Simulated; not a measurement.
**C₉H: geometry relaxation (part 3 of 3)**

C₉H (slab, 10 atoms in the cell); DFT PBE+D3(BJ), scalar-relativistic, plane waves, PAW, no spin polarisation; cutoff 420 eV, 12×12×1 k-mesh, Gaussian smearing of 0.1 eV. The structure derives from an entry of the Crystallography Open Database. The input holds or restrains some coordinates. It belongs to a series of runs on one base structure; here: CH put at a top C site.

Geometry of the input (Å; fractional positions):
```
2.4650  0.0000  0.0000
-1.2325  2.1347  0.0000
0.0000  0.0000  30.2077
C  0.0000  0.0000  0.2814
C  0.6667  0.3333  0.2814
C  0.0000  0.0000  0.3929
C  0.3333  0.6667  0.3929
C  0.0000  0.0000  0.5045
C  0.6667  0.3333  0.5045
C  0.0000  0.0000  0.6160
C  0.3333  0.6667  0.6160
C  0.0000  0.0000  0.6663
H  0.0000  0.0000  0.7027
```

Trajectory as extended XYZ (Å, eV, eV/Å), 13 frames, from step=1 to step=13
```
10
Lattice="2.4650 0.0000 0.0000 -1.2325 2.1347 0.0000 0.0000 0.0000 30.2077" Properties=species:S:1:pos:R:3:forces:R:3 step=1 energy=-2269.25663
C     0.0000    0.0000    8.5000    0.0000   0.0000   0.0116
C     1.2325    0.7116    8.5000    0.0000   0.0000  -0.0118
C     0.0000    0.0000   11.8692    0.0000   0.0000  -0.0069
C     0.0000    1.4232   11.8692    0.0000   0.0000   0.0079
C     0.0000    0.0000   15.2384    0.0000   0.0000   0.0000
C     1.2325    0.7116   15.2384    0.0000   0.0000   0.0343
C     0.0000    0.0000   18.6076    0.0000   0.0000   1.3998
C     0.0000    1.4232   18.6076    0.0000   0.0000  -4.0698
C     0.0000    0.0000   20.1276    0.0000   0.0000   2.3461
H     0.0000    0.0000   21.2277    0.0000   0.0000   0.2892
10
Lattice="2.4650 0.0000 0.0000 -1.2325 2.1347 0.0000 0.0000 0.0000 30.2077" Properties=species:S:1:pos:R:3:forces:R:3 step=2 energy=-2269.70690
C     0.0000    0.0000    8.5000    0.0000   0.0000   0.0102
C     1.2325    0.7116    8.5000    0.0000   0.0000  -0.0126
C     0.0000    0.0000   11.8692    0.0000   0.0000   0.0149
C     0.0000    1.4232   11.8692    0.0000   0.0000   0.0281
C     0.0000    0.0000   15.4095    0.0000   0.0000  -0.0832
C     1.2325    0.7116   15.4108    0.0000   0.0000  -0.0723
C     0.0000    0.0000   18.5302    0.0000   0.0000   1.4221
C     0.0000    1.4232   18.4285    0.0000   0.0000  -3.6702
C     0.0000    0.0000   20.0790    0.0000   0.0000   2.1658
H     0.0000    0.0000   21.1855    0.0000   0.0000   0.1949
10
Lattice="2.4650 0.0000 0.0000 -1.2325 2.1347 0.0000 0.0000 0.0000 30.2077" Properties=species:S:1:pos:R:3:forces:R:3 step=3 energy=-2270.36083
C     0.0000    0.0000    8.5000    0.0000   0.0000   0.0092
C     1.2325    0.7116    8.5000    0.0000   0.0000  -0.0114
C     0.0000    0.0000   11.8692    0.0000   0.0000   0.0072
C     0.0000    1.4232   11.8692    0.0000   0.0000   0.0094
C     0.0000    0.0000   15.2900    0.0000   0.0000  -0.0212
C     1.2325    0.7116   15.2945    0.0000   0.0000  -0.1194
C     0.0000    0.0000   18.6101    0.0000   0.0000   0.2530
C     0.0000    1.4232   18.3207    0.0000   0.0000  -0.6635
C     0.0000    0.0000   20.2749    0.0000   0.0000   0.5413
H     0.0000    0.0000   21.3855    0.0000   0.0000  -0.0053
10
Lattice="2.4650 0.0000 0.0000 -1.2325 2.1347 0.0000 0.0000 0.0000 30.2077" Properties=species:S:1:pos:R:3:forces:R:3 step=4 energy=-2270.41989
C     0.0000    0.0000    8.5000    0.0000   0.0000   0.0075
C     1.2325    0.7116    8.5000    0.0000   0.0000  -0.0117
C     0.0000    0.0000   11.8692    0.0000   0.0000  -0.0102
C     0.0000    1.4232   11.8692    0.0000   0.0000  -0.0173
C     0.0000    0.0000   15.1618    0.0000   0.0000  -0.0653
C     1.2325    0.7116   15.1589    0.0000   0.0000   0.0669
C     0.0000    0.0000   18.6879    0.0000   0.0000  -0.5814
C     0.0000    1.4232   18.3988    0.0000   0.0000   0.2942
C     0.0000    0.0000   20.4749    0.0000   0.0000   0.0987
H     0.0000    0.0000   21.5802    0.0000   0.0000   0.2195
10
Lattice="2.4650 0.0000 0.0000 -1.2325 2.1347 0.0000 0.0000 0.0000 30.2077" Properties=species:S:1:pos:R:3:forces:R:3 step=5 energy=-2270.49676
C     0.0000    0.0000    8.5000    0.0000   0.0000   0.0065
C     1.2325    0.7116    8.5000    0.0000   0.0000  -0.0112
C     0.0000    0.0000   11.8692    0.0000   0.0000  -0.0344
C     0.0000    1.4232   11.8692    0.0000   0.0000  -0.0515
C     0.0000    0.0000   15.0581    0.0000   0.0000  -0.1285
C     1.2325    0.7116   15.0480    0.0000   0.0000   0.2426
C     0.0000    0.0000   18.7260    0.0000   0.0000  -1.0931
C     0.0000    1.4232   18.4921    0.0000   0.0000   0.5799
C     0.0000    0.0000   20.6719    0.0000   0.0000  -0.0063
H     0.0000    0.0000   21.7713    0.0000   0.0000   0.4950
10
Lattice="2.4650 0.0000 0.0000 -1.2325 2.1347 0.0000 0.0000 0.0000 30.2077" Properties=species:S:1:pos:R:3:forces:R:3 step=6 energy=-2270.71328
C     0.0000    0.0000    8.5000    0.0000   0.0000   0.0063
C     1.2325    0.7116    8.5000    0.0000   0.0000  -0.0106
C     0.0000    0.0000   11.8692    0.0000   0.0000  -0.0526
C     0.0000    1.4232   11.8692    0.0000   0.0000  -0.0761
C     0.0000    0.0000   15.0011    0.0000   0.0000  -0.1692
C     1.2325    0.7116   14.9867    0.0000   0.0000   0.3489
C     0.0000    0.0000   18.7094    0.0000   0.0000  -1.4563
C     0.0000    1.4232   18.5627    0.0000   0.0000   0.3926
C     0.0000    0.0000   20.8673    0.0000   0.0000   0.2337
H     0.0000    0.0000   21.9614    0.0000   0.0000   0.7836
10
Lattice="2.4650 0.0000 0.0000 -1.2325 2.1347 0.0000 0.0000 0.0000 30.2077" Properties=species:S:1:pos:R:3:forces:R:3 step=7 energy=-2270.97572
C     0.0000    0.0000    8.5000    0.0000   0.0000   0.0060
C     1.2325    0.7116    8.5000    0.0000   0.0000  -0.0104
C     0.0000    0.0000   11.8692    0.0000   0.0000  -0.0656
C     0.0000    1.4232   11.8692    0.0000   0.0000  -0.0936
C     0.0000    0.0000   14.9645    0.0000   0.0000  -0.1811
C     1.2325    0.7116   14.9484    0.0000   0.0000   0.3932
C     0.0000    0.0000   18.6203    0.0000   0.0000  -0.5306
C     0.0000    1.4232   18.5793    0.0000   0.0000  -0.2674
C     0.0000    0.0000   21.0659    0.0000   0.0000  -0.2410
H     0.0000    0.0000   22.1551    0.0000   0.0000   0.9910
10
Lattice="2.4650 0.0000 0.0000 -1.2325 2.1347 0.0000 0.0000 0.0000 30.2077" Properties=species:S:1:pos:R:3:forces:R:3 step=8 energy=-2271.16000
C     0.0000    0.0000    8.5000    0.0000   0.0000   0.0064
C     1.2325    0.7116    8.5000    0.0000   0.0000  -0.0112
C     0.0000    0.0000   11.8692    0.0000   0.0000  -0.0405
C     0.0000    1.4232   11.8692    0.0000   0.0000  -0.0606
C     0.0000    0.0000   15.0331    0.0000   0.0000  -0.0577
C     1.2325    0.7116   15.0263    0.0000   0.0000   0.1799
C     0.0000    0.0000   18.4517    0.0000   0.0000   0.2197
C     0.0000    1.4232   18.4648    0.0000   0.0000  -0.5029
C     0.0000    0.0000   21.2631    0.0000   0.0000  -0.6797
H     0.0000    0.0000   22.3539    0.0000   0.0000   0.9485
10
Lattice="2.4650 0.0000 0.0000 -1.2325 2.1347 0.0000 0.0000 0.0000 30.2077" Properties=species:S:1:pos:R:3:forces:R:3 step=9 energy=-2271.20264
C     0.0000    0.0000    8.5000    0.0000   0.0000   0.0068
C     1.2325    0.7116    8.5000    0.0000   0.0000  -0.0118
C     0.0000    0.0000   11.8692    0.0000   0.0000  -0.0233
C     0.0000    1.4232   11.8692    0.0000   0.0000  -0.0381
C     0.0000    0.0000   15.0898    0.0000   0.0000   0.0371
C     1.2325    0.7116   15.0907    0.0000   0.0000   0.0021
C     0.0000    0.0000   18.4068    0.0000   0.0000  -0.4440
C     0.0000    1.4232   18.3769    0.0000   0.0000   0.4004
C     0.0000    0.0000   21.4121    0.0000   0.0000  -0.6978
H     0.0000    0.0000   22.5084    0.0000   0.0000   0.7690
10
Lattice="2.4650 0.0000 0.0000 -1.2325 2.1347 0.0000 0.0000 0.0000 30.2077" Properties=species:S:1:pos:R:3:forces:R:3 step=10 energy=-2271.22472
C     0.0000    0.0000    8.5000    0.0000   0.0000   0.0079
C     1.2325    0.7116    8.5000    0.0000   0.0000  -0.0114
C     0.0000    0.0000   11.8692    0.0000   0.0000  -0.0136
C     0.0000    1.4232   11.8692    0.0000   0.0000  -0.0232
C     0.0000    0.0000   15.1378    0.0000   0.0000   0.0088
C     1.2325    0.7116   15.1376    0.0000   0.0000   0.0006
C     0.0000    0.0000   18.4313    0.0000   0.0000   0.0000
C     0.0000    1.4232   18.4285    0.0000   0.0000  -0.0041
C     0.0000    0.0000   21.5345    0.0000   0.0000   0.0725
H     0.0000    0.0000   22.6583    0.0000   0.0000  -0.0365
10
Lattice="2.4650 0.0000 0.0000 -1.2325 2.1347 0.0000 0.0000 0.0000 30.2077" Properties=species:S:1:pos:R:3:forces:R:3 step=11 energy=-2271.22748
C     0.0000    0.0000    8.5000    0.0000   0.0000   0.0080
C     1.2325    0.7116    8.5000    0.0000   0.0000  -0.0116
C     0.0000    0.0000   11.8692    0.0000   0.0000  -0.0083
C     0.0000    1.4232   11.8692    0.0000   0.0000  -0.0151
C     0.0000    0.0000   15.1668    0.0000   0.0000   0.0020
C     1.2325    0.7116   15.1663    0.0000   0.0000   0.0059
C     0.0000    0.0000   18.4891    0.0000   0.0000  -0.0018
C     0.0000    1.4232   18.4864    0.0000   0.0000   0.0013
C     0.0000    0.0000   21.6297    0.0000   0.0000   0.0157
H     0.0000    0.0000   22.7521    0.0000   0.0000   0.0039
10
Lattice="2.4650 0.0000 0.0000 -1.2325 2.1347 0.0000 0.0000 0.0000 30.2077" Properties=species:S:1:pos:R:3:forces:R:3 step=12 energy=-2271.22932
C     0.0000    0.0000    8.5000    0.0000   0.0000   0.0085
C     1.2325    0.7116    8.5000    0.0000   0.0000  -0.0117
C     0.0000    0.0000   11.8692    0.0000   0.0000  -0.0009
C     0.0000    1.4232   11.8692    0.0000   0.0000  -0.0033
C     0.0000    0.0000   15.2176    0.0000   0.0000  -0.0083
C     1.2325    0.7116   15.2168    0.0000   0.0000   0.0106
C     0.0000    0.0000   18.5779    0.0000   0.0000   0.0062
C     0.0000    1.4232   18.5761    0.0000   0.0000  -0.0023
C     0.0000    0.0000   21.7703    0.0000   0.0000  -0.0083
H     0.0000    0.0000   22.8926    0.0000   0.0000   0.0095
10
Lattice="2.4650 0.0000 0.0000 -1.2325 2.1347 0.0000 0.0000 0.0000 30.2077" Properties=species:S:1:pos:R:3:forces:R:3 step=13 energy=-2271.22944
C     0.0000    0.0000    8.5000    0.0000   0.0000   0.0086
C     1.2325    0.7116    8.5000    0.0000   0.0000  -0.0118
C     0.0000    0.0000   11.8692    0.0000   0.0000   0.0013
C     0.0000    1.4232   11.8692    0.0000   0.0000   0.0003
C     0.0000    0.0000   15.2350    0.0000   0.0000  -0.0035
C     1.2325    0.7116   15.2345    0.0000   0.0000   0.0042
C     0.0000    0.0000   18.6084    0.0000   0.0000  -0.0040
C     0.0000    1.4232   18.6060    0.0000   0.0000   0.0058
C     0.0000    0.0000   21.8071    0.0000   0.0000   0.0021
H     0.0000    0.0000   22.9298    0.0000   0.0000  -0.0030
```

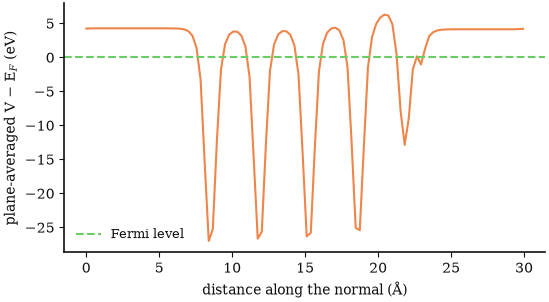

Fig. 1: Plane average of the electrostatic potential energy of an electron across the cell, from the Fermi level. The vacuum level lies 4.14 eV above the Fermi level on the upper side and 4.27 eV on the lower.

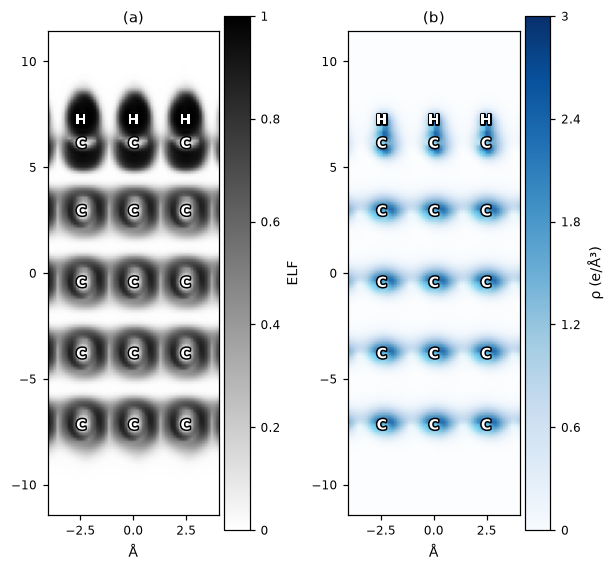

Fig. 2: (a) electron localisation function; (b) valence electron density on the (11̄0) plane of the calculation cell, a cut from vacuum to vacuum. The section cuts through C and H sites. C–H (1.12 Å): ρ is about 2 e/Å³ halfway; the ELF is about 1 at the midpoint (a covalent bond by its length). The density dies away to nearly zero in the vacuum. The plotted fields are those of the smooth pseudo-waves, so they aren't physical inside the PAW spheres.

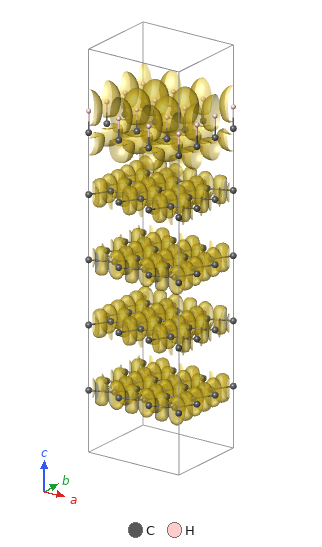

Fig. 3: Isosurface of the ELF at 0.75 (yellow), seen slightly off an axis. Core shells and regions of very low density are left out. Sticks mark near contacts.

Results in brief

| quantity | value |
| --- | --- |
| outcome | converged under the restraints of the input |
| electrons treated | 37 |
| free energy | −2271.2294 eV |
| work function, top face | 4.14 eV |
| work function, bottom face | 4.27 eV |
| Fermi energy | 1.265 eV |
| gap on the k-point mesh | none (metallic) |
| final volume | 158.96 Å³ |
| work function (upper face) | 4.14 eV |
| largest force (length of the vector) at the end, held atoms and coordinates included | 0.012 eV/Å |
| wall time | 57 s (CPU time 1.9 min) |
| peak memory | 0.45 GiB |

Notes on the run: the exchange-correlation potential is rough where the density is thin.

Hardware used: 2 threads of AMD EPYC 7R43 (Zen 3). The host was shared with other jobs. The program was a development build.
